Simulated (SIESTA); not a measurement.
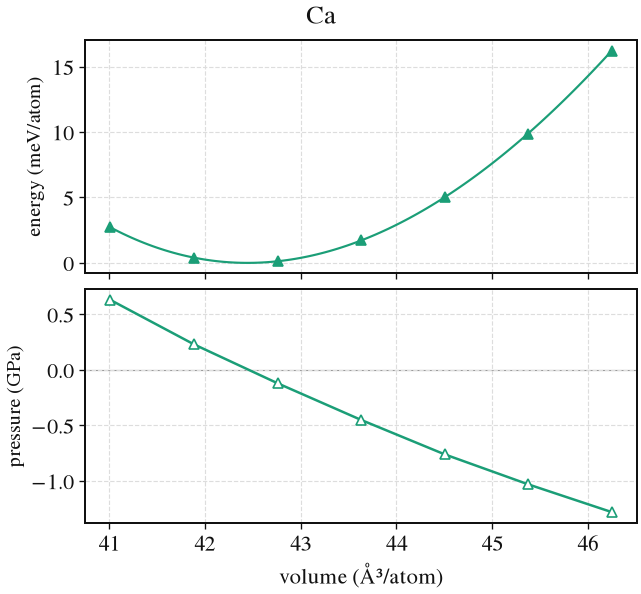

Caption: Energy and pressure against volume for Ca, space group Fm-3m (No. 225).

A third-order Birch–Murnaghan fit gives V0 = 42.45 Å³/atom, B0 = 17.2 GPa and B′ = 3.1. The energy is 2.71 meV/atom at volume 41.01 Å³/atom and 16.22 meV/atom at 46.25 Å³/atom; the lowest computed point is at volume 42.76 Å³/atom (0.12 meV/atom), in a single well. The pressure falls from 0.63 GPa at volume 41.01 Å³/atom to −1.28 GPa at 46.25 Å³/atom, and changes sign near 42.46 Å³/atom.

Method: DFT in numerical atomic orbitals with pseudopotentials, no spin polarisation; energies at scaled volumes of the given cell, shape and fractions fixed, counted from the fit's minimum, third-order Birch-Murnaghan fit (SIESTA 5.4.2). Level: PBE.

k mesh 8×8×8; occupations Fermi–Dirac; smearing width 0.05 eV; potentials PseudoDojo 0.4 standard, converted to PSML, two zetas on semicore shells; program settings basis DZP, mesh cutoff 800 Ry.

Cell as given: a = 3.952 Å, b = 3.952 Å, c = 3.952 Å, α = 60.00°, β = 60.00°, γ = 60.00°; 1 atom.

Keep in mind: mulliken charges mean little with such far-reaching orbitals.

A run of the PBE equation of state behind this took 6 min on one thread of Intel Xeon Platinum 8259CL (Skylake/Cascade Lake). The host was shared with other jobs, which can slow a run.
